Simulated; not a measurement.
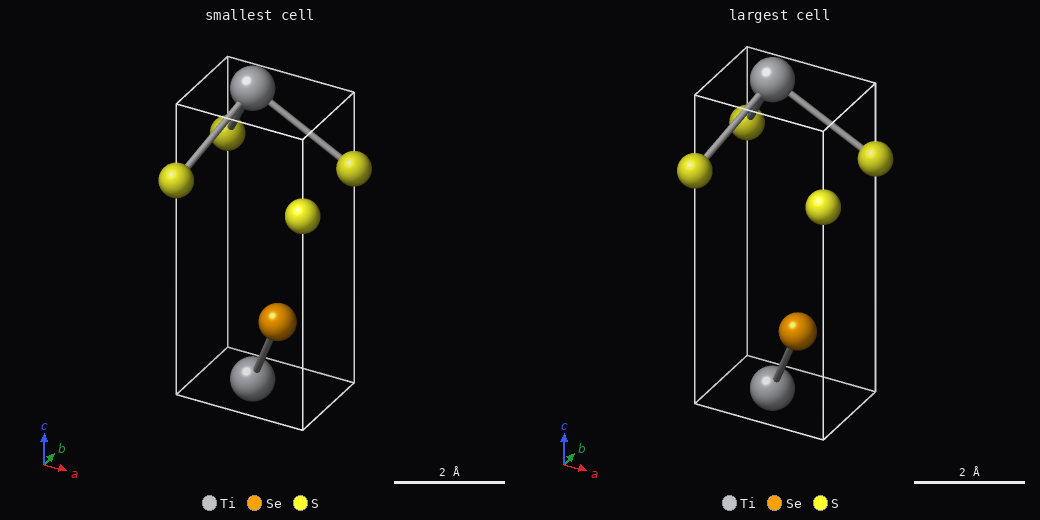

TiSeS, space group P3m1 (No. 156), relaxed (cell and atoms, zero pressure) with four choices of dispersion term on top of PBEsol; the smallest and the largest of the relaxed conventional cells are drawn to one scale (sticks follow a distance rule). The start was a structure listed in the Materials Project. It needn't be the stable form of this composition.

Alike in all runs: unnamed code; functional PBEsol; potentials built-in PAW; cutoff 420 eV; k mesh 9 × 9 × 5 on the run's cell of 3 atoms; occupations fermi-dirac, width 0.05 eV; no spin polarisation; no spin-orbit coupling. All runs are metallic.

| level | volume (Å³/atom) | a (Å) | c (Å) |
| --- | --- | --- | --- |
| D4 | 18.73 | 3.384 | 5.666 |
| none | ? | ? | ? |
| D3(BJ)-ATM | 18.13 | 3.361 | 5.560 |
| D3(BJ) | 17.97 | 3.354 | 5.534 |

### Fill in the row of none.

Volume 19.71 Å³/atom; a 3.409 Å; c 5.876 Å. That is the largest volume of all.

### Order the levels by the relaxed volume, smallest first.

D3(BJ) (17.97 Å³/atom), D3(BJ)-ATM (18.13 Å³/atom), D4 (18.73 Å³/atom), none (19.71 Å³/atom). Rows within a few tenths of a per cent can't be told apart.

Caveat: the plane-wave basis is chosen anew once the cell has moved, so the energies of steps on either side of that aren't comparable; the relaxed volumes lie -17 to -9 % from the starting cell; pairwise dispersion terms can overbind metals strongly.

Cost: 4 timed runs behind this (inputs of 3 atoms) needed 24 to 31 s of wall time each, on 2 threads of Arm Neoverse V2. Of these: PBEsol cell relaxation, 24 s; PBEsol+D4 cell relaxation, 25 s; PBEsol+D3(BJ) cell relaxation, 31 s. This isn't a like-for-like benchmark. The hosts were shared, so the times are rough. The program was a development build.
